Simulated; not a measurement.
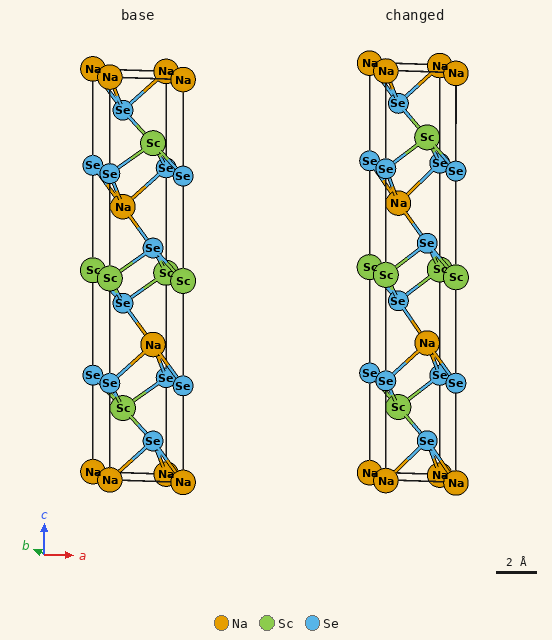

Left: a symmetric starting cell of NaScSe2. Right: the same structure after one change, at the same scale. Style: ball-and-stick. Shown: the conventional cell (3 times the calculation's cell), slightly off an axis. Lengths and directions refer to the drawn axes.

All numbers below come from DFT PBEsol, scalar-relativistic, plane waves, PAW. (plane-wave cutoff 420 eV; k-point mesh 9 × 9 × 9; occupations gaussian; smearing width 0.02 eV; no spin polarisation)

Question: What distinguishes the right structure from the left one?

Answer: The cell is strained by +1.7 % along c and −4.3 % across it (volume −6.9 %) and atoms are displaced by up to 0.05 Å (root mean square over those that move 0.03 Å) relative to the cell: Na 0.04 Å along −c, Sc 0.01 Å along +c. No relaxation follows. The starting cell wasn't computed here and needn't be at equilibrium, so the pressure needn't be due to the change alone.

Question: What does the change do?

Answer: The pressure is 2.6 GPa (not all of it need come from the change, since the unchanged cell can be under pressure at this level too). The principal stresses (compression positive) are −0.2 GPa along c and 4.0 GPa across it. The largest force is 0.22 eV/Å, on a Se atom. The forces point straight back along the displacements (cosine −0.98). Among the bonded contacts that change: Na–Se 2.981 → 2.875 to 2.945 Å, Sc–Se 2.720 → 2.667 to 2.677 Å. The space group (tolerance 0.01 Å) goes from R-3m (No. 166) to R3m (No. 160).

Run time: the PBEsol single point behind this (4 atoms in its input) needed 24 s of wall time on one thread (processor not recorded). Launch command: `dft run input.yaml --threads 1 --pin off --max-ram 1331MiB --backend cpu --events-out ev --progress --plain --runs-dir out`. The program was a development build.
